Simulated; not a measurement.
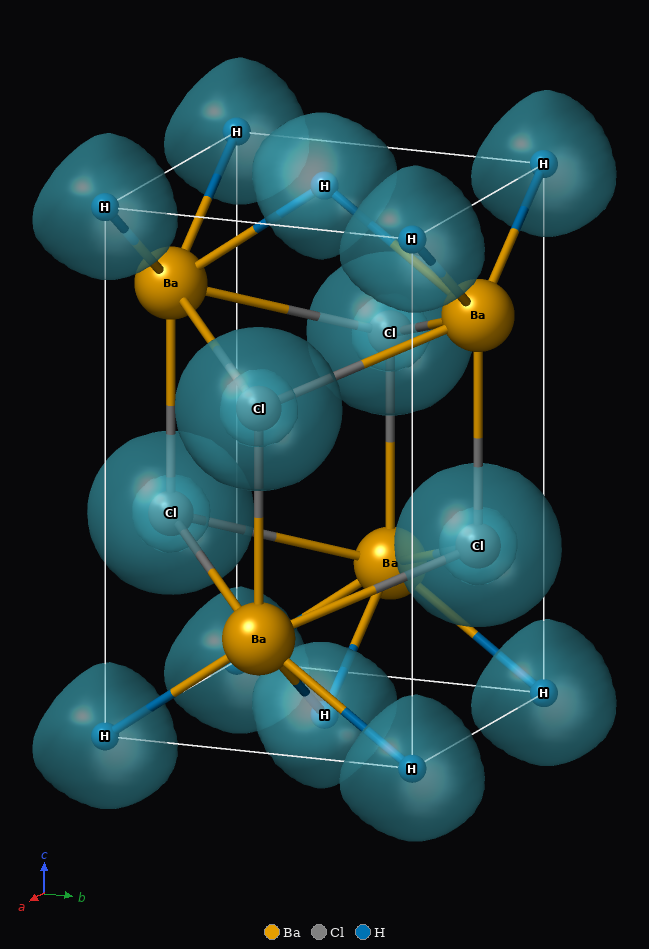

Figure. BaHCl. Isosurface of the electron localisation function at 0.8 (cyan), seen slightly off an axis. Core shells and regions of very low density are left out. Sticks mark near contacts.

Space group P4/nmm.

Level of theory: Kohn-Sham DFT of a periodic cell, PBEsol, built-in PAW.

Describe the localisation domains.

The surface consists of two regions around hydrogen nuclei and two regions wrapped around Cl (the valence shell of each), counted in one cell of 6 atoms. Any copies at cell faces, edges or corners count once. Along the contacts the grid gives the following. Ba–H (2.69 Å): the ELF climbs to about 1 towards the hydrogen. Ba–Cl (3.13 Å): the ELF is about 0.10 at the midpoint: a largely ionic contact.

Does the calculation give a band gap?

It is gapped, with a Kohn–Sham gap of 3.1 eV on the k-point mesh (the band edges may lie off the mesh, which would make the gap smaller).

The PBEsol band structure behind this (6 atoms in its input) took 16 s (wall time) on 2 threads of Arm Neoverse V1, with a peak memory of 0.57 GiB. The host was shared with other jobs. The program was a development build.
